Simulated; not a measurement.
This input was run:

```
crystal:
  lattice:
    - [2.0228322, 3.29763012, 0.0]
    - [2.0228322, -3.29763012, 0.0]
    - [0.0, 0.0, -7.9408249]
  atoms:
    - { symbol: Cu, position: [0.4328, 0.5672, 0.7514] }
    - { symbol: Cu, position: [0.5672, 0.4328, 0.2514] }
    - { symbol: Ag, position: [0.995, 0.005, 0.5] }
    - { symbol: Ag, position: [0.005, 0.995, 0.0] }
    - { symbol: S, position: [0.7859, 0.2141, 0.7516] }
    - { symbol: S, position: [0.2141, 0.7859, 0.2516] }
kpoints:
  mp_grid: { grid: [6, 6, 3], shift: [0, 0, 0] }
  band_path:
    path:
      - [0.0, 0.0, 0.0]
      - [0.5, -0.5, 0.0]
      - [0.65592898, -0.34407102, 0.0]
      - [0.34407102, 0.34407102, 0.0]
      - [0.0, 0.0, 0.0]
      - [0.0, 0.0, -0.5]
      - [0.34407102, 0.34407102, -0.5]
      - [0.65592898, -0.34407102, -0.5]
      - [0.5, -0.5, -0.5]
      - [0.5, -0.5, 0.0]
      - [0.0, 0.0, 0.0]
    npoints: 6
magnetization:
  spin_polarized: true
scf:
  occupations: { method: fermi_dirac }
  lower_state_search: "off"
  max_iter: 200
hamiltonian:
  pseudopotentials: { kind: paw }
  xc: pbe
  hubbard:
    projectors: all-electron-ortho-atomic
    sites: [{ species: Cu, l: d, u: 2.89, j: 0.81 }]
basis:
  ecutwfc: 420
  fft_grid_basis: typed
output:
  forces: true
  stress: true
  eigenvalues: true
  bader: true
  populations: true
  elf: true
  write_potential: true
  volumetric_format: npy
  dos:
    e_range: [-12, 8]
    de: 0.05
    projected: { site_lists: { Ag: [Ag], Cu: [Cu], S: [S] } }
checkpoint:
  read: saved_state
```

What will the density of states look like?

There is a gap; over the k points computed it is 0.82 eV. By projected weight, the top eV of the valence band is S 3p (50 %) and Cu 3d (40 %). The upper group of valence states starts about 6.8 eV under the valence-band top (which lies at −0.4 eV on this axis), with a gap beneath it; it holds about 52 electrons a cell. Over the range shown, the centre of the Ag 4d weight lies 4.4 eV below the Fermi level, and the shell is essentially full.

The run started without moments.

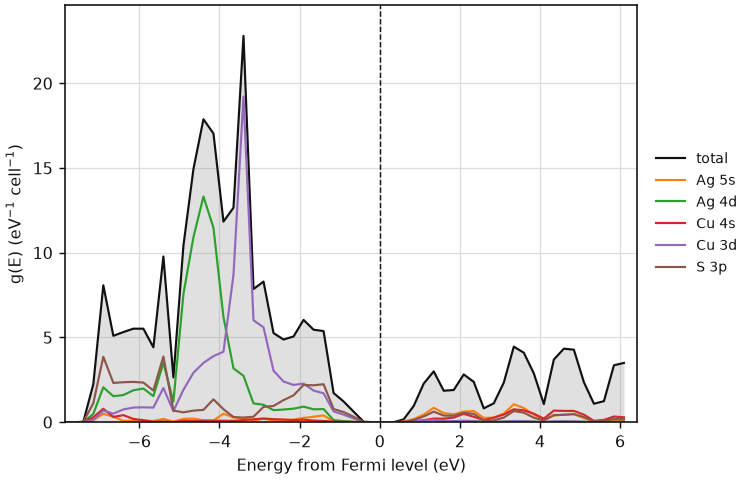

Density of states. Energies are counted from the Fermi level. The partial curves are projected on Löwdin-orthogonalised atomic shells; they sum to less than the total at higher energies, where shells without a projector contribute.

Cost: the calculation behind this (6 atoms in its input) took 54 s (wall time) on one thread (processor not recorded). The program was a development build.
